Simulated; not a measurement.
# CrSe2: geometry relaxation (part 1 of 2)

CrSe2 (3 atoms in the cell), computed with DFT PBE+U+D3(BJ), scalar-relativistic, plane waves, PAW, Ueff = 3.7 eV on Cr d, spin-polarised.

The structure derives from a Materials Project entry. Figures and captions count atoms from 1; the log counts them from 0 in places.

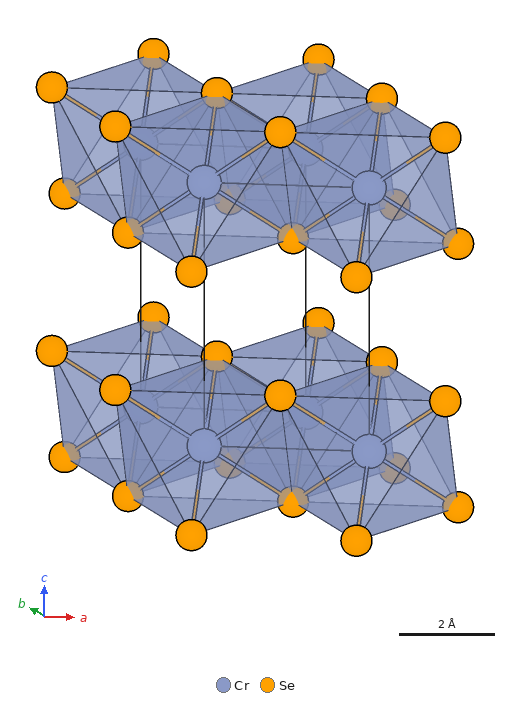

**Figure 1.** The input geometry (polyhedral view of the cell of the calculation, seen slightly off an axis; polyhedra are completed across the faces of the cell).

**Summary**

- outcome: converged
- space group (tolerance 0.01 Å): P-3m1 (164)
- electrons treated: 46
- free energy: −14316.1535 eV
- Fermi energy: 9.404 eV
- gap on the k-point mesh: none (metallic)
- net moment of the cell: 2.54 μB
- integrated absolute moment: 4.30 μB
- pressure: −1.23 GPa
- final volume: 62.23 Å³
- largest force (length of the vector) at the end: 0.021 eV/Å
- final cell: a = 3.585 Å, b = 3.585 Å, c = 5.591 Å, α = 90.00°, β = 90.00°, γ = 120.00°
- hardware: 4 threads of Arm Neoverse N1, 90 GiB of memory available, shared host
- wall time: 29 s (CPU time 1.8 min)
- peak memory: 0.61 GiB

**The input**
```yaml
crystal:
  lattice:
    - [3.5280658036, 0.0, 0.0]
    - [-1.7640329018, 3.0553946121, 0.0]
    - [0.0, 0.0, 5.7730268628]
  atoms:
    - { symbol: Cr, position: [0.0, 0.0, 0.0], spin: 3.29 }
    - { symbol: Se, position: [0.6666666667, 0.3333333333, 0.75285101] }
    - { symbol: Se, position: [0.3333333333, 0.6666666667, 0.24714899] }
basis:
  ecutwfc: 420
  ecutrho_ratio: 4
kpoints:
  mp_grid: { grid: [10, 10, 6] }
hamiltonian:
  xc: pbe
  hubbard: { sites: [{ species: Cr, l: d, u_eff: 3.7 }] }
  dispersion: d3bj
scf:
  occupations: { method: gaussian, width: 0.05 }
  lower_state_search: "off"
output:
  forces: true
  stress: true
  eigenvalues: true
  populations: true
magnetization:
  spin_polarized: true
relax:
  f_tol: 0.04
  max_steps: 40
  cell: { stress_tol: 0.4, fix: [volume] }
checkpoint:
  read: start.run
  write: ck
  compress: false
  write_wavefunctions: false
  write_every: 100000
```

Launched with:
```bash
dft run input.yaml --threads 4 --pin off --max-ram 10240MiB --backend cpu --events-out ev --progress --plain --runs-dir out
```

**Output**
```
Warning: checkpoint.read: spin seed differs: saved f585175c40f3…, current 27cf1c1d348b…; the loaded state replaces the seed-built initial guess (but the starting_ns of a DFT+U solve that opens without the state's occupation matrices), so the run may converge into the producing seed's basin, or, where the symmetry group that follows from this deck's starting moments and starting_ns does not hold the saved magnetisation, lose that magnetisation at its first build. Where atoms have moved since the state was saved, this difference can also decide whether moments are moved with them. A self-consistent run of this deck without the state starts from its starting moments and, under a DFT+U term, its starting_ns
Cr: projections on atomic orbitals take those of the free atom [Ne] 3s2 3p6 3d5 4s1, of charge +0.00 (hamiltonian.pseudopotentials.projection_atoms); the dataset's partial waves leave at most 7.0e-7 of an orbital's norm unspanned inside its sphere
Se: projections on atomic orbitals take those of the free atom [Ar] 3d10 4s2 4p4, of charge +0.00 (hamiltonian.pseudopotentials.projection_atoms); the dataset's partial waves leave at most 2.3e-6 of an orbital's norm unspanned inside its sphere
Engine: dft, aarch64-unknown-linux-gnu
Pseudopotentials: kind: paw
Pseudopotential: Cr, paw, valence charge 14, recommended cutoff 420 eV (normal), Cr.paw
Pseudopotential: Se, paw, valence charge 16, recommended cutoff 420 eV (normal), Se.paw
Functional definition: PBE
  parameter kappa = 0.804
  parameter beta = 0.06672455060314922
  exchange = pbe_x(kappa = kappa, mu = beta*pi^2/3)
  correlation = pbe_c(beta = beta)
Crystal: 3 atoms, lattice volume = 62.231 Å³
Basis set: ecut = 420 eV, 1213 PW (Γ), exchange–correlation on 48×48×80 points (8 copies of the dense FFT grid, shifted against one another)
Bands: 30, of which v1, the nominal top of the filled ones, is band 23 counted from 1 (22 counted from 0)
Symmetry: 12 space group operations
Space group: P-3m1 (ITA 164), of the structure as read, at distance tolerance 4.0e-5 Å
Magnetic group: BNS 164.85 (UNI 1315), of the structure as read, at distance tolerance 4.0e-5 Å
k-points: 72 of 600
Non-local potential: Cr, projectors of the file, l = 0: 3, l = 1: 2, l = 2: 3, l = 3: 1
Non-local potential: Se, projectors of the file, l = 0: 2, l = 1: 2, l = 2: 3, l = 3: 1
PAW form: soft (Blöchl's): semilocal exchange-correlation on the pseudo side does not see the compensation charge
PAW one-centre angular grid: Cr, 590 points (default); XC on 64 Gauss nodes
PAW one-centre angular grid: Se, 590 points (default); XC on 64 Gauss nodes
Initial density: read from a saved state, or passed on in memory by an earlier SCF of this step, an earlier step, the calling program or the single point that the run made first
Stability of the state it starts from, as read at its close in the collinear treatment: not read negative (Ritz values of 1 − χ₀K, real part plus size of imaginary part, from 0.52 to 0.71, by its mixing steps under the symmetry group of the SCF that read it); its run was given moments
Starting moments: Σ|m| = 3.29 μB on 1 of 3 sites; this step starts from the density that it was given
Initial wavefunctions: pseudopotential atomic-orbital guess
Functional: x = pbe(κ = 0.804, μ = 0.2195149727645171), c = pbe(β = 0.06672455060314922)
iter 1 solved again at ethr=8.11e-8 eV; its pass at ethr=3.10e-3 eV (dr2=3.73e-5 eV) is discarded
SCF iter   1: F=—  HF=-14316.101384 eV  |F-HF|=—  |Δ(HF+E_count)|=         —  Δρ=2.11e-6 (↑2.11e-6 ↓1.20e-6)  dr2=1.25e-8  dr2_m=4.51e-10  M=2.533 μB ∫|m|=4.164 μB  β_m=0.30  ethr=8.11e-8  ⟨swp⟩=3.0  Hψ=26593  notcnv=0
preconditioner: auto → Kerker (q_TF=auto, 2.594 Å⁻¹)  [metal: Δε(μ)=0.005 eV  Ē_g=9.928 eV  σ=0.050 eV  W_gap=0.06  n_scr=22 (ndim 8)  ℏωp=20.0 eV  f_vac=0.037  D(μ)=1.76/eV (n_scr^D=10)]
spin=Collinear: Kerker preconditioning applied to the charge; magnetization (m = ρ↑ − ρ↓) channel mixes plain (no charge-response kernel on spin).
SCF iter   2: F=-14316.101384 eV  HF=-14316.101384 eV  |F-HF|=1.89e-9  |Δ(HF+E_count)|=   1.50e-8  Δρ=1.13e-6 (↑1.13e-6 ↓1.05e-6)  dr2=8.79e-9  dr2_m=7.10e-11  M=2.533 μB ∫|m|=4.164 μB  ethr=2.71e-11  ⟨swp⟩=5.9  Hψ=16574  notcnv=0
WARN: dispersion: an atom stands within reach of a switch of its C6 between two reference coordination numbers of its element: through that C6 alone, e_disp changes by 0.025 eV or more while the distances to its neighbours run over a stretch of 0.05 Å that contains this geometry (sites counted from 0 in the run's list of atoms or, in a supercell that it derives, in that cell's: here a list of 3) — site 0 (Cr): coordination number 6.126 (about 5.94 to 6.31 with every neighbour 0.05 Å farther or nearer), switch near 6.223 between the references 1.827 (weight 1.00) and 10.619 (weight 0.00), e_disp changing by some 0.23 eV. This is how the published method behaves, and the energy and the forces stay consistent. Where you compare this geometry's total energy with another's, compare their components.e_disp too, and, where the geometries are yours to choose, keep both on one side of the switch, which a site's coordination number tells: a relaxation that ends in reach of it can search the other side under relax.adjacent_minimum: search, except where no move that the cell, the constraints and the symmetry allow carries the atom there
SCF 1 converged in 2 iterations: F = -14316.101384 eV  dr2 = 8.79e-9
  greatest PAW one-centre occupation: 1.000 electrons in one spin orbital (limit 2), on the Cr atom at site 0 (counted from 0), in its partial waves of l = 0
relax step   1: F+E_penalty+E_count = -14316.10138353 eV  Δ(F+E_penalty+E_count) = +0.000e0 eV  max|allowed force component| = 5.976e-1 eV/Å  Δτ_max = 0.0000 Å  P = +2.008 GPa  Ω = 62.231 Å³  fix = [volume]  reactions: volume +2.008 GPa  (2 SCF iters, dr2 threshold 1.00e-7 eV, accepted)
Basis set: ecut = 420 eV, 1201 PW (Γ), exchange–correlation on 48×48×80 points (8 copies of the dense FFT grid, shifted against one another)
Initial density: handed on by an earlier stage of this run
Initial wavefunctions: those handed on with the density
iter 1 solved again at ethr=4.63e-5 eV; its pass at ethr=3.10e-3 eV (dr2=2.13e-2 eV) is discarded
SCF iter   1: F=—  HF=-14316.150674 eV  |F-HF|=—  |Δ(HF+E_count)|=         —  Δρ=5.57e-3 (↑4.30e-3 ↓5.57e-3)  dr2=2.15e-2  dr2_m=5.27e-3  M=2.540 μB ∫|m|=4.252 μB  β_m=0.30  ethr=4.63e-5  ⟨swp⟩=1.7  Hψ=23950  notcnv=0
preconditioner: auto → Kerker (q_TF=auto, 2.594 Å⁻¹)  [metal: Δε(μ)=0.025 eV  Ē_g=9.754 eV  σ=0.050 eV  W_gap=0.27  n_scr=22 (ndim 8)  ℏωp=20.0 eV  f_vac=0.021  D(μ)=1.59/eV (n_scr^D=8)]
spin=Collinear: Kerker preconditioning applied to the charge; magnetization (m = ρ↑ − ρ↓) channel mixes plain (no charge-response kernel on spin).
SCF iter   2: F=—  HF=-14316.149545 eV  |F-HF|=—  |Δ(HF+E_count)|=   1.13e-3  Δρ=4.03e-3 (↑3.35e-3 ↓4.03e-3)  dr2=1.09e-2  dr2_m=3.40e-3  M=2.543 μB ∫|m|=4.268 μB  β_m=0.65  ethr=4.63e-5  ⟨swp⟩=2.0  Hψ=5037  notcnv=0
SCF iter   3: F=—  HF=-14316.150770 eV  |F-HF|=—  |Δ(HF+E_count)|=   1.22e-3  Δρ=8.86e-4 (↑3.60e-4 ↓8.86e-4)  dr2=1.13e-3  dr2_m=1.02e-4  M=2.544 μB ∫|m|=4.318 μB  β_m=0.69  ethr=2.37e-5  ⟨swp⟩=2.0  Hψ=8500  notcnv=0
SCF iter   4: F=—  HF=-14316.151053 eV  |F-HF|=—  |Δ(HF+E_count)|=   2.83e-4  Δρ=1.21e-3 (↑1.21e-3 ↓3.33e-4)  dr2=6.95e-4  dr2_m=2.70e-4  M=2.550 μB ∫|m|=4.336 μB  β_m=0.80  ethr=2.45e-6  ⟨swp⟩=2.0  Hψ=6681  notcnv=0
SCF iter   5: F=—  HF=-14316.151198 eV  |F-HF|=—  |Δ(HF+E_count)|=   1.45e-4  Δρ=2.13e-4 (↑2.13e-4 ↓1.10e-4)  dr2=1.37e-5  dr2_m=1.32e-5  M=2.546 μB ∫|m|=4.352 μB  β_m=0.85  ethr=1.51e-6  ⟨swp⟩=2.0  Hψ=6096  notcnv=0
SCF iter   6: F=—  HF=-14316.151227 eV  |F-HF|=—  |Δ(HF+E_count)|=   2.90e-5  Δρ=1.23e-4 (↑1.23e-4 ↓4.64e-5)  dr2=1.06e-5  dr2_m=3.21e-6  M=2.545 μB ∫|m|=4.358 μB  β_m=0.82  ethr=2.98e-8  ⟨swp⟩=2.0  Hψ=7618  notcnv=0
SCF iter   7: F=—  HF=-14316.151229 eV  |F-HF|=—  |Δ(HF+E_count)|=   2.23e-6  Δρ=3.43e-5 (↑3.43e-5 ↓2.54e-5)  dr2=3.67e-7  dr2_m=3.99e-7  M=2.544 μB ∫|m|=4.361 μB  β_m=0.91  ethr=2.30e-8  ⟨swp⟩=2.0  Hψ=7467  notcnv=0
SCF iter   8: F=-14316.151230 eV  HF=-14316.151230 eV  |F-HF|=3.87e-8  |Δ(HF+E_count)|=   1.08e-6  Δρ=5.74e-6 (↑5.66e-6 ↓5.74e-6)  dr2=5.20e-8  dr2_m=6.28e-9  M=2.544 μB ∫|m|=4.362 μB  ethr=6.52e-10  ⟨swp⟩=5.3  Hψ=18570  notcnv=0
SCF 2 converged in 8 iterations: F = -14316.151230 eV  dr2 = 5.20e-8
  greatest PAW one-centre occupation: 1.000 electrons in one spin orbital (limit 2), on the Se atom at site 2 (counted from 0), in its partial waves of l = 2
relax step   2: F+E_penalty+E_count = -14316.15123015 eV  Δ(F+E_penalty+E_count) = -4.985e-2 eV  max|allowed force component| = 1.287e-1 eV/Å  Δτ_max = 0.0892 Å  P = -1.621 GPa  Ω = 62.231 Å³  energy of the carried Pulay correction = +7.189e-18 eV  fix = [volume]  reactions: volume -1.621 GPa  (8 SCF iters, dr2 threshold 3.00e-7 eV, accepted)
iter 1 solved again at ethr=9.96e-7 eV; its pass at ethr=3.10e-3 eV (dr2=4.58e-4 eV) is discarded
SCF iter   1: F=—  HF=-14316.153374 eV  |F-HF|=—  |Δ(HF+E_count)|=         —  Δρ=7.49e-4 (↑5.58e-4 ↓7.49e-4)  dr2=4.15e-4  dr2_m=9.81e-5  M=2.541 μB ∫|m|=4.351 μB  β_m=0.30  ethr=9.96e-7  ⟨swp⟩=2.0  Hψ=20808  notcnv=0
preconditioner: auto → Kerker (q_TF=auto, 2.594 Å⁻¹)  [metal: Δε(μ)=0.043 eV  Ē_g=9.810 eV  σ=0.050 eV  W_gap=0.45  n_scr=22 (ndim 8)  ℏωp=20.0 eV  f_vac=0.022  D(μ)=1.59/eV (n_scr^D=8)]
spin=Collinear: Kerker preconditioning applied to the charge; magnetization (m = ρ↑ − ρ↓) channel mixes plain (no charge-response kernel on spin).
SCF iter   2: F=—  HF=-14316.153364 eV  |F-HF|=—  |Δ(HF+E_count)|=   9.44e-6  Δρ=5.48e-4 (↑4.20e-4 ↓5.48e-4)  dr2=2.24e-4  dr2_m=5.70e-5  M=2.541 μB ∫|m|=4.350 μB  β_m=0.65  ethr=9.02e-7  ⟨swp⟩=1.0  Hψ=4320  notcnv=0
SCF iter   3: F=—  HF=-14316.153402 eV  |F-HF|=—  |Δ(HF+E_count)|=   3.74e-5  Δρ=1.74e-4 (↑1.74e-4 ↓8.17e-5)  dr2=1.36e-5  dr2_m=6.50e-6  M=2.540 μB ∫|m|=4.343 μB  β_m=0.82  ethr=4.86e-7  ⟨swp⟩=2.0  Hψ=7478  notcnv=0
SCF iter   4: F=—  HF=-14316.153409 eV  |F-HF|=—  |Δ(HF+E_count)|=   7.21e-6  Δρ=7.14e-5 (↑6.21e-5 ↓7.14e-5)  dr2=1.01e-5  dr2_m=3.94e-7  M=2.541 μB ∫|m|=4.342 μB  β_m=0.80  ethr=2.96e-8  ⟨swp⟩=2.0  Hψ=6544  notcnv=0
SCF iter   5: F=—  HF=-14316.153410 eV  |F-HF|=—  |Δ(HF+E_count)|=   1.09e-6  Δρ=5.60e-5 (↑5.60e-5 ↓1.27e-5)  dr2=2.34e-6  dr2_m=5.24e-7  M=2.540 μB ∫|m|=4.340 μB  β_m=0.81  ethr=2.20e-8  ⟨swp⟩=2.0  Hψ=5541  notcnv=0
SCF iter   6: F=—  HF=-14316.153410 eV  |F-HF|=—  |Δ(HF+E_count)|=   3.22e-7  Δρ=2.43e-5 (↑2.43e-5 ↓7.76e-6)  dr2=5.31e-7  dr2_m=1.10e-7  M=2.540 μB ∫|m|=4.339 μB  β_m=0.91  ethr=5.08e-9  ⟨swp⟩=2.3  Hψ=7522  notcnv=0
SCF iter   7: F=-14316.153410 eV  HF=-14316.153410 eV  |F-HF|=2.09e-8  |Δ(HF+E_count)|=   9.37e-8  Δρ=7.73e-6 (↑7.73e-6 ↓3.26e-6)  dr2=3.96e-8  dr2_m=1.45e-8  M=2.541 μB ∫|m|=4.339 μB  ethr=6.52e-10  ⟨swp⟩=4.5  Hψ=16666  notcnv=0
SCF 3 converged in 7 iterations: F = -14316.153410 eV  dr2 = 3.96e-8
relax step   3: F+E_penalty+E_count = -14316.15341039 eV  Δ(F+E_penalty+E_count) = -2.180e-3 eV  max|allowed force component| = 2.125e-2 eV/Å  Δτ_max = 0.0128 Å  P = -1.233 GPa  Ω = 62.231 Å³  energy of the carried Pulay correction = +2.157e-17 eV  fix = [volume]  reactions: volume -1.233 GPa  (7 SCF iters, dr2 threshold 3.00e-7 eV, accepted)
Initial wavefunctions: pseudopotential atomic-orbital guess (no wavefunctions were taken with the density)
iter 1 solved again at ethr=8.16e-8 eV; its pass at ethr=3.10e-3 eV (dr2=3.75e-5 eV) is discarded
SCF iter   1: F=—  HF=-14316.152422 eV  |F-HF|=—  |Δ(HF+E_count)|=         —  Δρ=1.84e-4 (↑1.84e-4 ↓1.79e-4)  dr2=1.75e-6  dr2_m=3.49e-7  M=2.541 μB ∫|m|=4.339 μB  β_m=0.30  ethr=8.16e-8  ⟨swp⟩=3.0  Hψ=26955  notcnv=0
preconditioner: auto → Kerker (q_TF=auto, 2.594 Å⁻¹)  [metal: Δε(μ)=0.044 eV  Ē_g=9.806 eV  σ=0.050 eV  W_gap=0.46  n_scr=22 (ndim 8)  ℏωp=20.0 eV  f_vac=0.023  D(μ)=1.61/eV (n_scr^D=8)]
spin=Collinear: Kerker preconditioning applied to the charge; magnetization (m = ρ↑ − ρ↓) channel mixes plain (no charge-response kernel on spin).
SCF iter   2: F=—  HF=-14316.152963 eV  |F-HF|=—  |Δ(HF+E_count)|=   5.41e-4  Δρ=1.30e-4 (↑1.30e-4 ↓1.26e-4)  dr2=9.27e-7  dr2_m=1.82e-7  M=2.541 μB ∫|m|=4.339 μB  β_m=0.65  ethr=3.81e-9  ⟨swp⟩=2.0  Hψ=4774  notcnv=0
SCF iter   3: F=—  HF=-14316.153491 eV  |F-HF|=—  |Δ(HF+E_count)|=   5.28e-4  Δρ=1.71e-5 (↑1.71e-5 ↓9.33e-6)  dr2=2.62e-7  dr2_m=1.90e-8  M=2.541 μB ∫|m|=4.339 μB  β_m=0.51  ethr=2.01e-9  ⟨swp⟩=2.0  Hψ=5506  notcnv=0
SCF iter   4: F=—  HF=-14316.153493 eV  |F-HF|=—  |Δ(HF+E_count)|=   1.58e-6  Δρ=1.78e-6 (↑1.66e-6 ↓1.78e-6)  dr2=6.08e-9  dr2_m=1.00e-9  M=2.541 μB ∫|m|=4.339 μB  β_m=0.66  ethr=5.70e-10  ⟨swp⟩=2.0  Hψ=5161  notcnv=0
SCF iter   5: F=—  HF=-14316.153493 eV  |F-HF|=—  |Δ(HF+E_count)|=   1.19e-8  Δρ=1.12e-6 (↑1.02e-6 ↓1.12e-6)  dr2=2.55e-9  dr2_m=4.44e-10  M=2.541 μB ∫|m|=4.339 μB  β_m=0.79  ethr=4.17e-12  ⟨swp⟩=4.0  Hψ=13952  notcnv=0
SCF iter   6: F=-14316.153493 eV  HF=-14316.153493 eV  |F-HF|=3.40e-10  |Δ(HF+E_count)|=   1.58e-9  Δρ=9.83e-7 (↑9.83e-7 ↓3.80e-7)  dr2=1.28e-9  dr2_m=1.90e-10  M=2.541 μB ∫|m|=4.339 μB  ethr=4.17e-12  ⟨swp⟩=3.8  Hψ=12349  notcnv=0
SCF 4 converged in 6 iterations: F = -14316.153493 eV  dr2 = 1.28e-9
relax step   4: F+E_penalty+E_count = -14316.15349262 eV  Δ(F+E_penalty+E_count) = -8.223e-5 eV  max|allowed force component| = 2.138e-2 eV/Å  Δτ_max = 0.0000 Å  P = -1.231 GPa  Ω = 62.231 Å³  fix = [volume]  reactions: volume -1.231 GPa  stress off target by 1.44e-1 GPa on what of the cell is left free  SCF on the basis re-selected at this cell (its energy is not comparable with the rows above)  (6 SCF iters)
```
